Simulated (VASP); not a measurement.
**Geometry relaxation, with input and output: SnP (part 2 of 2)**

Continued. System: SnP (2 atoms in the cell). Method: Kohn-Sham DFT of a periodic cell, AM05, VASP PAW PBE potentials, minimal, no spin polarisation (VASP 6.6.1); cutoff 500 eV, 8×8×8 k-mesh, fermi-dirac of 0.02 eV. The structure derives from a Materials Project entry. Some settings of this run were made unusual or wrong on purpose.

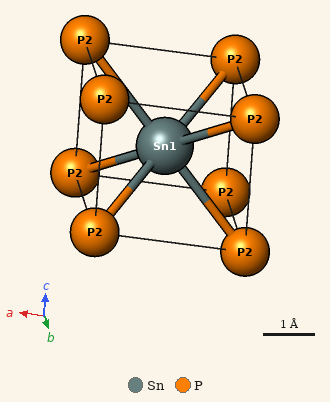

Figure 1. The geometry at step 2 of the log (ball-and-stick view of the cell of the calculation, seen at an oblique angle; atoms are numbered from 1 in the order of the input).

### Parts of OUTCAR, continued
```
 -----------------------------------------------------------------------------------
      2.78177      2.78257      2.77843        -0.025491      0.002401     -0.002199
      5.54348      2.78423      2.77691         0.025491     -0.002401      0.002199
 -----------------------------------------------------------------------------------
    total drift:                                0.000036     -0.000009      0.000006

  FREE ENERGIE OF THE ION-ELECTRON SYSTEM (eV)
  ---------------------------------------------------
  free  energy   TOTEN  =        -9.5746227224 eV

  energy  without entropy=       -9.5722044881  energy(sigma->0) =       -9.57341361

--------------------------------------- Ionic step        2  -------------------------------------------

 number of electron       9.0000000 magnetization

------------------------ aborting loop because EDIFF is reached ----------------------------------------

  FORCE on cell =-STRESS in cart. coord.  units (eV):
  Direction    XX          YY          ZZ          XY          YZ          ZX
  --------------------------------------------------------------------------------------
  -------------------------------------------------------------------------------------
  Total       -0.5903425     -0.5926035     -0.5926095     -0.0000518     -0.0000048      0.0000475
  in kB      -22.0273019    -22.1116665    -22.1118906     -0.0019316     -0.0001795      0.0017708
  external PRESSURE =     -22.0836197 kB  Pullay stress =       0.0000000 kB

 VOLUME and BASIS-vectors are now :
 -----------------------------------------------------------------------------
  energy-cutoff  :      500.00
  volume of cell :       42.94
      direct lattice vectors                 reciprocal lattice vectors
     0.000000000  2.779336347  2.779336347    -0.179899061  0.179899061  0.179899061
     2.779336347  0.000000000  2.779336347     0.179899061 -0.179899061  0.179899061
     2.779336347  2.779336347  0.000000000     0.179899061  0.179899061 -0.179899061

 POSITION                                       TOTAL-FORCE (eV/Angst)
 -----------------------------------------------------------------------------------
      2.78177      2.78257      2.77843        -0.011205      0.001064     -0.000975
      5.55332      2.78330      2.77776         0.011205     -0.001064      0.000975
 -----------------------------------------------------------------------------------
    total drift:                                0.000035     -0.000006      0.000004

  FREE ENERGIE OF THE ION-ELECTRON SYSTEM (eV)
  ---------------------------------------------------
  free  energy   TOTEN  =        -9.5748061047 eV

  energy  without entropy=       -9.5723902020  energy(sigma->0) =       -9.57359815

--------------------------------------- Ionic step        3  -------------------------------------------

 number of electron       9.0000000 magnetization

------------------------ aborting loop because EDIFF is reached ----------------------------------------

  FORCE on cell =-STRESS in cart. coord.  units (eV):
  Direction    XX          YY          ZZ          XY          YZ          ZX
  --------------------------------------------------------------------------------------
  -------------------------------------------------------------------------------------
  Total       -0.5909978     -0.5925233     -0.5925267     -0.0000411     -0.0000041      0.0000325
  in kB      -22.0517531    -22.1086746    -22.1088018     -0.0015337     -0.0001515      0.0012120
  external PRESSURE =     -22.0897432 kB  Pullay stress =       0.0000000 kB

 VOLUME and BASIS-vectors are now :
 -----------------------------------------------------------------------------
  energy-cutoff  :      500.00
  volume of cell :       42.94
      direct lattice vectors                 reciprocal lattice vectors
     0.000000000  2.779336347  2.779336347    -0.179899061  0.179899061  0.179899061
     2.779336347  0.000000000  2.779336347     0.179899061 -0.179899061  0.179899061
     2.779336347  2.779336347  0.000000000     0.179899061  0.179899061 -0.179899061

 POSITION                                       TOTAL-FORCE (eV/Angst)
 -----------------------------------------------------------------------------------
      2.78177      2.78257      2.77843         0.009201     -0.000872      0.000799
      5.56748      2.78196      2.77899        -0.009201      0.000872     -0.000799
 -----------------------------------------------------------------------------------
    total drift:                                0.000010     -0.000004      0.000002

  FREE ENERGIE OF THE ION-ELECTRON SYSTEM (eV)
  ---------------------------------------------------
  free  energy   TOTEN  =        -9.5748206185 eV

  energy  without entropy=       -9.5724049093  energy(sigma->0) =       -9.57361276

--------------------------------------- Ionic step        4  -------------------------------------------

 number of electron       9.0000000 magnetization

------------------------ aborting loop because EDIFF is reached ----------------------------------------

  FORCE on cell =-STRESS in cart. coord.  units (eV):
  Direction    XX          YY          ZZ          XY          YZ          ZX
  --------------------------------------------------------------------------------------
  -------------------------------------------------------------------------------------
  Total       -0.5916267     -0.5924219     -0.5924250     -0.0000235     -0.0000025      0.0000172
  in kB      -22.0752205    -22.1048909    -22.1050066     -0.0008752     -0.0000951      0.0006419
  external PRESSURE =     -22.0950393 kB  Pullay stress =       0.0000000 kB

 VOLUME and BASIS-vectors are now :
 -----------------------------------------------------------------------------
  energy-cutoff  :      500.00
  volume of cell :       42.94
      direct lattice vectors                 reciprocal lattice vectors
     0.000000000  2.779336347  2.779336347    -0.179899061  0.179899061  0.179899061
     2.779336347  0.000000000  2.779336347     0.179899061 -0.179899061  0.179899061
     2.779336347  2.779336347  0.000000000     0.179899061  0.179899061 -0.179899061

 POSITION                                       TOTAL-FORCE (eV/Angst)
 -----------------------------------------------------------------------------------
      2.78177      2.78257      2.77843         0.006542     -0.000619      0.000567
      5.56571      2.78213      2.77883        -0.006542      0.000619     -0.000567
 -----------------------------------------------------------------------------------
    total drift:                                0.000171     -0.000018      0.000016

  FREE ENERGIE OF THE ION-ELECTRON SYSTEM (eV)
  ---------------------------------------------------
  free  energy   TOTEN  =        -9.5748349026 eV

  energy  without entropy=       -9.5724193802  energy(sigma->0) =       -9.57362714

--------------------------------------- Ionic step        5  -------------------------------------------

 number of electron       9.0000000 magnetization

 Free energy of the ion-electron system (eV)
  ---------------------------------------------------
  ext. energy  EPLUGINS =         0.00000000
  ---------------------------------------------------
  free energy    TOTEN  =        -9.57485036 eV

  energy without entropy =       -9.57243505  energy(sigma->0) =       -9.57364271

 E-fermi :   6.2806     XC(G=0): -10.5013     alpha+bet :-11.8584

 val. band max:        6.2674577108   @ k =   0.0000   0.3750   0.1250
 cond. band min:       6.2938215859   @ k =   0.1250   0.0000   0.5000
 fundamental gap:      0.0263638751
 Fermi energy:         6.2806406062

 k-point     1 :       0.0000    0.0000    0.0000
  band No.  band energies     occupation
      1      -6.8779      2.00000
      2       4.5521      2.00000
      3       5.0071      2.00000
      4       5.0071      2.00000
      5       5.0071      2.00000
      6      11.9930      0.00000
      7      11.9930      0.00000
      8      11.9930      0.00000

 k-point     2 :       0.1250    0.0000    0.0000
  band No.  band energies     occupation
      1      -6.6724      2.00000
      2       2.7331      2.00000
      3       5.0231      2.00000
      4       5.0231      2.00000
      5       6.4263      0.00137
      6      10.8849      0.00000
      7      10.9194      0.00000
      8      10.9194      0.00000

 k-point     3 :       0.0000    0.1250    0.0000
  band No.  band energies     occupation
      1      -6.6724      2.00000
      2       2.7331      2.00000
      3       5.0231      2.00000
      4       5.0231      2.00000
      5       6.4263      0.00137
      6      10.8849      0.00000
      7      10.9194      0.00000
      8      10.9194      0.00000

 k-point     4 :       0.0000    0.0000    0.1250
  band No.  band energies     occupation
      1      -6.6724      2.00000
      2       2.7331      2.00000
      3       5.0231      2.00000
      4       5.0231      2.00000
      5       6.4263      0.00137
      6      10.8849      0.00000
      7      10.9194      0.00000
      8      10.9194      0.00000

 k-point     5 :       0.1250    0.1250    0.1250
  band No.  band energies     occupation
      1      -6.6724      2.00000
      2       2.7331      2.00000
      3       5.0231      2.00000
      4       5.0231      2.00000
      5       6.4263      0.00137
      6      10.8849      0.00000
      7      10.9194      0.00000
      8      10.9194      0.00000

 [... the levels of 18 k-points are left out ...]

 k-point    24 :       0.1250    0.1250   -0.1250
  band No.  band energies     occupation
      1      -6.1333      2.00000
      2       1.2914      2.00000
      3       4.3081      2.00000
      4       4.5886      2.00000
      5       7.0685      0.00000
      6       8.8572      0.00000
      7      10.5929      0.00000
      8      11.0530      0.00000

 [... further k-points ...]

------------------------ aborting loop because EDIFF is reached ----------------------------------------

  FORCE on cell =-STRESS in cart. coord.  units (eV):
  Direction    XX          YY          ZZ          XY          YZ          ZX
  --------------------------------------------------------------------------------------
  -------------------------------------------------------------------------------------
  Total       -0.5923085     -0.5923104     -0.5923136     -0.0000019     -0.0000008     -0.0000006
  in kB      -22.1006610    -22.1007318    -22.1008515     -0.0000721     -0.0000316     -0.0000223
  external PRESSURE =     -22.1007481 kB  Pullay stress =       0.0000000 kB

 VOLUME and BASIS-vectors are now :
 -----------------------------------------------------------------------------
  energy-cutoff  :      500.00
  volume of cell :       42.94
      direct lattice vectors                 reciprocal lattice vectors
     0.000000000  2.779336347  2.779336347    -0.179899061  0.179899061  0.179899061
     2.779336347  0.000000000  2.779336347     0.179899061 -0.179899061  0.179899061
     2.779336347  2.779336347  0.000000000     0.179899061  0.179899061 -0.179899061

 POSITION                                       TOTAL-FORCE (eV/Angst)
 -----------------------------------------------------------------------------------
      2.78177      2.78257      2.77843         0.000466     -0.000051      0.000046
      5.56141      2.78253      2.77846        -0.000466      0.000051     -0.000046
 -----------------------------------------------------------------------------------
    total drift:                               -0.000072      0.000015     -0.000015

  FREE ENERGIE OF THE ION-ELECTRON SYSTEM (eV)
  ---------------------------------------------------
  free  energy   TOTEN  =        -9.5748503640 eV

  energy  without entropy=       -9.5724350477  energy(sigma->0) =       -9.57364271

 reached required accuracy - stopping structural energy minimisation
```

### CONTCAR
```
SnP
   1.00000000000000
     0.0000000000000000    2.7793363473000001    2.7793363473000001
     2.7793363473000001    0.0000000000000000    2.7793363473000001
     2.7793363473000001    2.7793363473000001    0.0000000000000000
  Sn              P
     1     1
Selective dynamics
Direct
     0.4999809999999982    0.4996939999999981    0.5011810000000025   F   F   F
    -0.0000740294533332    0.9997590433063140    1.0012246341581144   T   T   T

  0.00000000E+00  0.00000000E+00  0.00000000E+00
  0.00000000E+00  0.00000000E+00  0.00000000E+00
```

### Trajectory as extended XYZ (Å, eV, eV/Å), 5 frames, from step=0 to step=4
```
2
Lattice="0.0000 2.7793 2.7793 2.7793 0.0000 2.7793 2.7793 2.7793 0.0000" Properties=species:S:1:pos:R:3:forces:R:3 step=0 energy=-9.57462
Sn    2.7818    2.7826    2.7784   -0.0255   0.0024  -0.0022
P     5.5435    2.7842    2.7769    0.0255  -0.0024   0.0022
2
Lattice="0.0000 2.7793 2.7793 2.7793 0.0000 2.7793 2.7793 2.7793 0.0000" Properties=species:S:1:pos:R:3:forces:R:3 step=1 energy=-9.57481
Sn    2.7818    2.7826    2.7784   -0.0112   0.0011  -0.0010
P     5.5533    2.7833    2.7778    0.0112  -0.0011   0.0010
2
Lattice="0.0000 2.7793 2.7793 2.7793 0.0000 2.7793 2.7793 2.7793 0.0000" Properties=species:S:1:pos:R:3:forces:R:3 step=2 energy=-9.57482
Sn    2.7818    2.7826    2.7784    0.0092  -0.0009   0.0008
P     5.5675    2.7820    2.7790   -0.0092   0.0009  -0.0008
2
Lattice="0.0000 2.7793 2.7793 2.7793 0.0000 2.7793 2.7793 2.7793 0.0000" Properties=species:S:1:pos:R:3:forces:R:3 step=3 energy=-9.57483
Sn    2.7818    2.7826    2.7784    0.0065  -0.0006   0.0006
P     5.5657    2.7821    2.7788   -0.0065   0.0006  -0.0006
2
Lattice="0.0000 2.7793 2.7793 2.7793 0.0000 2.7793 2.7793 2.7793 0.0000" Properties=species:S:1:pos:R:3:forces:R:3 step=4 energy=-9.57485
Sn    2.7818    2.7826    2.7784    0.0005  -0.0001   0.0000
P     5.5614    2.7825    2.7785   -0.0005   0.0001   0.0000
```

This output came from the following input.

### INCAR
```
SYSTEM = SnP
PREC     = Accurate       ! precision mode
ENCUT    = 500            ! plane-wave cutoff, eV
EDIFF    = 1E-7           ! SCF threshold, eV
ISMEAR   = -1             ! smearing method
SIGMA    = 0.02           ! smearing width, eV
LREAL    = .FALSE.        ! projectors in reciprocal space
LASPH    = .TRUE.         ! aspherical terms in the spheres
NELM     = 95             ! most SCF steps
ALGO     = Normal         ! electronic algorithm
ISIF     = 2              ! what is computed and relaxed
LWAVE    = .FALSE.        ! write WAVECAR
LCHARG   = .FALSE.        ! write CHGCAR
GGA      = AM             ! functional
IBRION   = 3              ! ionic algorithm
NSW      = 30             ! ionic steps
EDIFFG   = -0.005         ! ionic threshold
POTIM    = 2.0            ! step
```

### KPOINTS
```
Automatic mesh
0
G
  8 8 8
  0 0 0
```

### POSCAR
```
SnP
1.0
    0.0000000000      2.7793363473      2.7793363473
    2.7793363473      0.0000000000      2.7793363473
    2.7793363473      2.7793363473      0.0000000000
Sn P
1 1
Selective dynamics
Direct
    0.4999810000      0.4996940000      0.5011810000  F F F
    0.0031760000     -0.0040500000     -0.0014150000  T T T
```

Run as:
```bash
cat potpaw_PBE.64/Sn/POTCAR potpaw_PBE.64/P/POTCAR > POTCAR
mpirun -np 1 vasp_std > vasp.out
```

### What the run reported

```json
{"quantity": "outcome", "value": "converged"}
{"quantity": "space group (tolerance 0.01 Å)", "value": "I4mm (107) → Fm-3m (225)"}
{"quantity": "electrons treated", "value": "9"}
{"quantity": "free energy", "value": "−9.5749 eV"}
{"quantity": "Fermi energy", "value": "6.281 eV"}
{"quantity": "gap on the k-point mesh", "value": "none (metallic)"}
{"quantity": "pressure", "value": "−2.21 GPa"}
{"quantity": "final volume", "value": "42.94 Å³"}
{"quantity": "largest force (length of the vector) at the end, held atoms and coordinates included", "value": "under 0.001 eV/Å"}
{"quantity": "final cell", "value": "a = 3.931 Å, b = 3.931 Å, c = 3.931 Å, α = 60.00°, β = 60.00°, γ = 60.00°"}
{"quantity": "hardware", "value": "1 thread of Intel Xeon (Emerald Rapids), 360 GiB of memory available, shared host"}
```

### Diagnosis

Some settings of this run were drawn to be unusual or wrong (NELM set to 95; NSW set to 30; POTIM set to 2.0; IBRION set to 3). It converged; results that depend on the unusual settings are not reference values.
